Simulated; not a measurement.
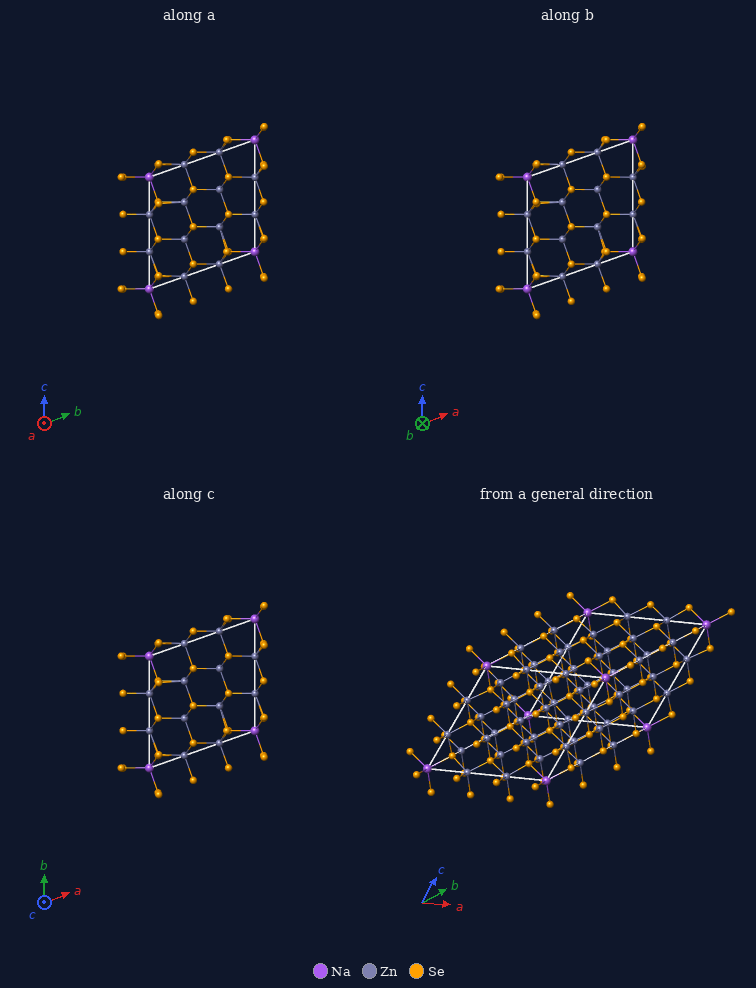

A ball-and-stick rendering, viewed along the a axis, along the b axis, along the c axis and from a general direction. The parallelepiped is the simulation cell. A few atoms beyond the faces are included.

Bond cut-offs: Na–Se up to 3.30 Å, Se–Zn up to 3.09 Å (cut-off distances).

The composition is NaZn$_{26}$Se$_{27}$.

**Which atoms are bonded to Na?**

Four Se in a tetrahedral arrangement.

**Describe the environment of the Zn atoms.**

Each Zn has four Se in a tetrahedral arrangement.

**What is the topology of the bonding, in broad terms?**

The bonds build a three-dimensional framework.

The structure comes from a structure as deposited in the Crystallography Open Database, repeated into a supercell with a point defect put in. The atoms were relaxed in a fixed cell with DFT, PBE, plane-wave PAW, scalar-relativistic, frozen cores.

Time and hardware: the run behind this (54 atoms in its input) took 96 s of wall time on 4 threads of AMD EPYC 9R45 (Zen 5), with a peak memory of 5.5 GiB. The host was shared, and the program was a development build.
